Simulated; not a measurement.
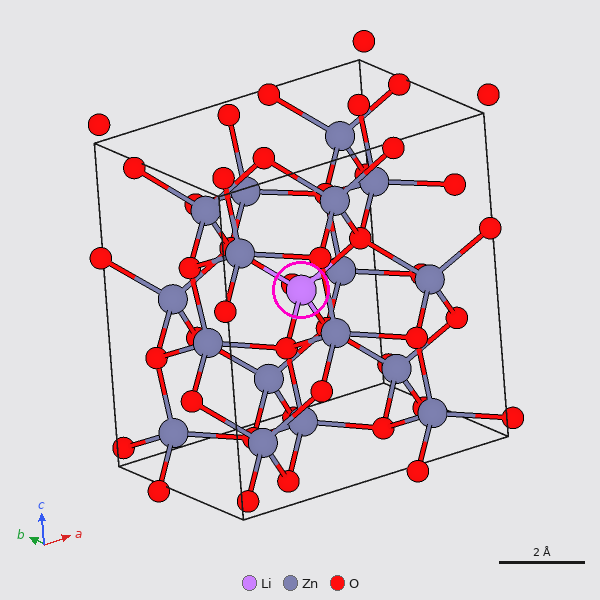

View slightly off an axis, drawn as a ball-and-stick model. The lines enclose the supercell; boundary atoms appear with their images. The host is ZnO, in a cell of 36 sites, and the cell carries a charge of -1. A ring marks the defect's site.

How does this supercell depart from the perfect host?

Answer. Lithium on a zinc site (a substitutional impurity). It is bonded to four O in a tetrahedral arrangement at about 2.0 Å.

The atoms were relaxed in the host's cell with the program, DFT PBEsol, scalar-relativistic, plane waves, PAW.

Run time: the PBEsol relaxation behind this (36 atoms in its input) took 26 s of wall time on 8 threads of Arm Neoverse N1, with a peak memory of 1.2 GiB. The machine was shared with other jobs. The program was a development build.
